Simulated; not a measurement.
System: LiHO.

```xyz
6
Lattice="3.5981 0.0000 0.0000 0.0000 3.5981 0.0000 0.0000 0.0000 4.3977" Properties=species:S:1:pos:R:3 pbc="T T T"
O     0.0000    1.7991    0.8536
O     1.7991    0.0000    3.5441
H     0.0000    1.7991    1.7907
H     1.7991    0.0000    2.6069
Li    0.0000    0.0000    0.0000
Li    1.7991    1.7991    0.0000
```

Space group P4/nmm; not relaxed (largest force 1.8 eV/Å); computed pressure about 2 GPa in this cell.

These are results of DFT, PAW plane waves, PBE, not measurements.

What can the converged electron localisation function tell about the bonding?

O–H (0.94 Å): the ELF climbs to about 0.95 towards the hydrogen, as it does in any bond to H (an ordinary covalent bond to hydrogen).
Li–O (1.99 Å): the ELF peaks at about 0.85 in the valence shell of O, 0.6 Å from its nucleus, and falls to about 0 next to Li; a closed-shell, largely ionic contact.

How much charge does the calculation move between the atoms?

Electrons move from H and Li towards O. Bader charges: O −1.42, H +0.54 and Li +0.88 e.

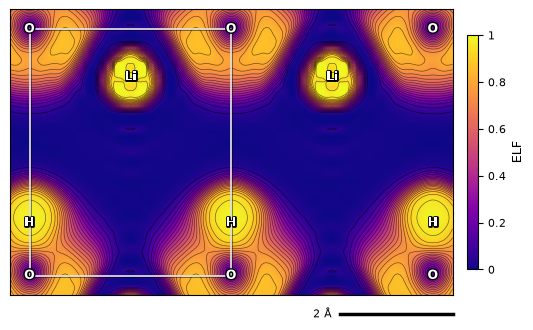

Computed electron localisation function on the (100) plane of the conventional cell. 

In a PAW calculation such maps are meaningful between the atoms, not at the nuclei.

The run behind this (6 atoms in its input) needed 68 s of wall time on one thread (processor not recorded). The program was a development build.
